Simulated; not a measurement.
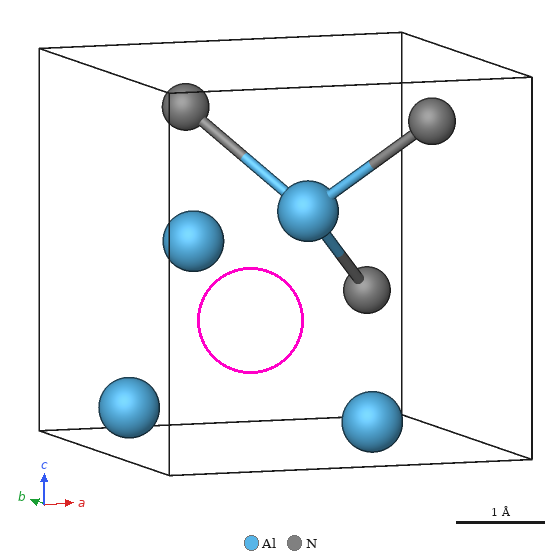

Ball-and-stick representation of a periodic structure, projected slightly off an axis. The supercell is drawn as a box. The host is AlN, in a cell of 8 sites, and the cell is neutral. A ring marks the defect's site.

Name the defect and give its surroundings.

A nitrogen vacancy. Around the empty site lie four Al at about 1.9 Å.

Computational set-up: unnamed code, DFT PBE, scalar-relativistic, plane waves, PAW, 420 eV cutoff, Brillouin-zone sampling on a 3×3×3 mesh, Gaussian smearing of 0.01 eV, collinear spins.

Is there a net moment in the defective cell?

Yes, a net moment of 0.5 μB per cell in this solution, though bands are partly filled on the k-mesh, so it needn't be a moment of the defect.

The atoms were relaxed in the host's cell with the program, DFT PBE, scalar-relativistic, plane waves, PAW.

Timing: the PBE relaxation behind this (7 atoms in its input) took 3.1 s of wall time on 4 threads of Arm Neoverse V1, with a peak memory of 0.32 GiB. The machine was shared, so the time is rough. The program was a development build.
